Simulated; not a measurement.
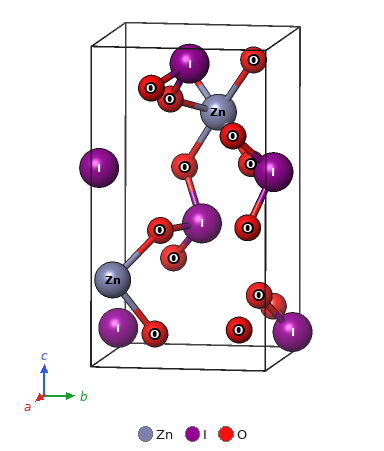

A ball-and-stick rendering, viewed slightly off an axis. One conventional unit cell is outlined, and atoms on its boundary appear in each equivalent place.

Cell dimensions are a = 5.494 Å, b = 5.173 Å, c = 9.419 Å, α = 90.00°, β = 90.46°, γ = 90.00°.

Treated as bonds: I–O up to 2.38 Å, O–Zn up to 2.44 Å (cut-off distances).

The composition is ZnI2O6.

### Which space group does it belong to?

P2_1 (No. 4).

### What is the coordination of O?

Each O has one Zn and one I in a bent arrangement (about 2.1 to 2.2 Å to Zn, 1.8 Å to I).

### Does the bonding give isolated units, chains, sheets or a framework?

The bonds build a three-dimensional framework.

It goes back to a structure listed in the Materials Project. Earlier steps of the study may have refined or changed the cell and positions. The program was used for an electronic-structure calculation on it.

Timing: the r2SCAN single point behind this (18 atoms in its input) took 41 s (wall time) on one NVIDIA H100 GPU, with 2 threads of AMD EPYC 7R13 (Zen 3). The host was shared, so the time is rough. The program was a development build.
